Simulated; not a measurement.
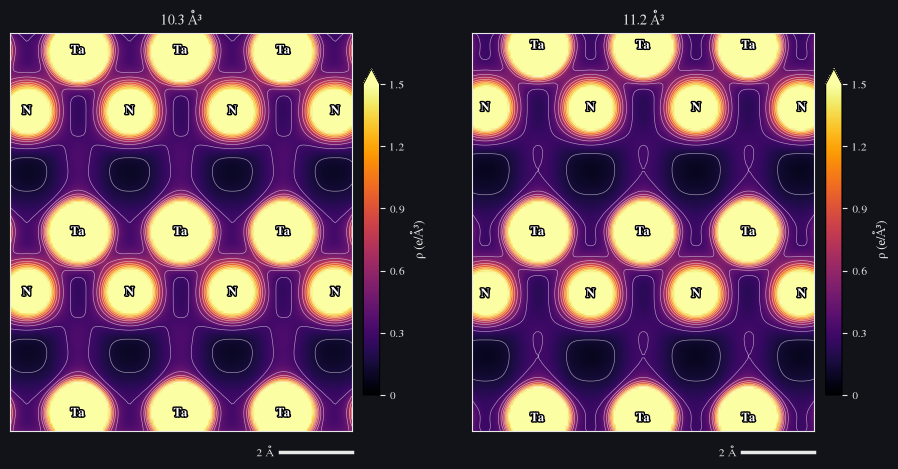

TaN. The valence pseudo-density of cells scaled evenly to different volumes (given per atom above each panel), on the (110) plane of each (indices in the axes of the cell below), at one length scale and on one colour scale.

Computed with an electronic-structure code, DFT, PBEsol, PAW with the program's default frozen-core files, scalar-relativistic.

Core electrons are frozen (PAW), and the valence fields are smoothed inside the atomic spheres.

The largest cell:

```
Ta N
1.0
     2.97666    0.00000    0.00000
    -1.48833    2.57786    0.00000
     0.00000    0.00000    2.92094
Ta N
1 1
Cartesian
  0.0000 1.7186 1.4605
  0.0000 0.0000 0.0000
```

| volume (Å³/atom) | Ta–N contact in the plane (Å) | ρ at its midpoint (e/Å³) | pressure (GPa) | 
| --- | --- | --- | --- |
| 10.34 | 2.196 | 0.581 | 10.4 | 
| 10.67 | 2.219 | ? | ? | 
| 11.21 | 2.255 | 0.513 | −17.2 | 

Estimate the missing row, and compare with the calculation.

Over the known rows ln ρ falls by 2.11 per Å of Ta–N distance (the line through the two), which gives 0.553 e/Å³ at 2.219 Å; the calculation gives 0.554 e/Å³. For the pressure, a straight line in volume between the neighbouring rows gives −0.1 GPa; the calculation gives −1.4, lower because pressure rises ever faster on compression.

Timing: 3 timed runs behind this (inputs of 2 atoms) needed 4.3 to 4.5 s of wall time each, on one thread of Intel Xeon Platinum 8488C (Sapphire Rapids). Launch command: `dft run input.yaml --threads 1 --pin off --max-ram 3072MiB --backend cpu --events-out ev --progress --plain --runs-dir out`. The hosts were shared, so the times are rough. The program was a development build.
